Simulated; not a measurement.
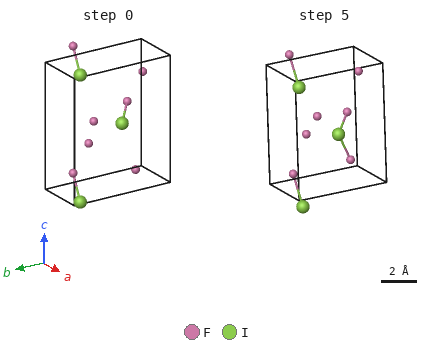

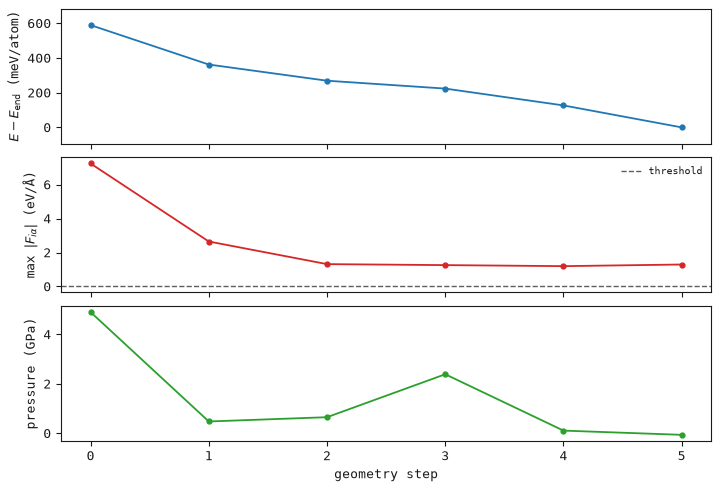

First and last geometry of a relaxation of a crystal of IF₃ (set up in Pc), with the history of the run. Style: ball-and-stick. Shown: the cell of the calculation, from a free direction.

Case: 2 of 8 F sites taken by I, cell and atoms relaxed.

Method: DFT PBE+D3(BJ), scalar-relativistic, plane waves, PAW.

Input file:
```yaml
crystal:
  lattice:
    - [0.0, -3.7643606509, 0.0]
    - [6.1438899408, 0.0, 0.3872953187]
    - [-1.2294816692, 0.0, 7.4754258851]
  atoms:
    - { symbol: F, position: [0.1446929044, 0.7554486629, 0.1013296749] }
    - { symbol: F, position: [0.6446929044, 0.2554486629, 0.1013296749] }
    - { symbol: I, position: [0.1446929044, 0.2445513371, 0.3986703251] }
    - { symbol: F, position: [0.6446929044, 0.7445513371, 0.3986703251] }
    - { symbol: F, position: [0.8553070956, 0.2445513371, 0.8986703251] }
    - { symbol: I, position: [0.3553070956, 0.7445513371, 0.8986703251] }
    - { symbol: F, position: [0.8553070956, 0.7554486629, 0.6013296749] }
    - { symbol: F, position: [0.3553070956, 0.2554486629, 0.6013296749] }
basis:
  ecutwfc: 420
kpoints:
  mp_grid: { grid: [8, 4, 4] }
hamiltonian:
  xc: pbe
  dispersion: d3bj
scf:
  occupations: { method: gaussian, width: 0.02 }
output:
  forces: true
  stress: true
  eigenvalues: true
relax:
  adjacent_minimum: "off"
  f_tol: 0.015
  max_steps: 60
  cell: { stress_tol: 0.15 }
```

Did the run converge, and what did it change?

The run was cut off at its time limit before the relaxation converged, so the last structure is only a point on the way. The largest moves relative to the cell, 0.60 Å, are those of F2 and F7. F2 goes along [−2 0 1]. Largest moves by element: F 0.60 Å, I 0.55 Å. The volume changes by −13.2 %, with a 3.764 → 3.790 Å (+0.7 %), b 6.156 → 5.595 Å (−9.1 %), c 7.576 → 7.155 Å (−5.6 %), α 95.7° → 91.9°. Among the contacts that change: F4–I6 3.941 → 2.712 Å, F2–I3 2.941 → 1.874 Å, F2–I3 (another image) 2.941 → 2.557 Å, F1–I6 1.723 → 2.037 Å. New near contacts form: F2–I3 (2.94 → 1.87 Å), I6–F7 (2.94 → 1.87 Å). The space group stays Pc (No. 7). The energy falls by 589 meV per atom in 5 geometry steps. Largest force component: 7.2 eV/Å at the start, 1.3 eV/Å at the end. The pressure goes from 4.90 to −0.06 GPa. The run took of the order of 6 core-minutes on a shared host.
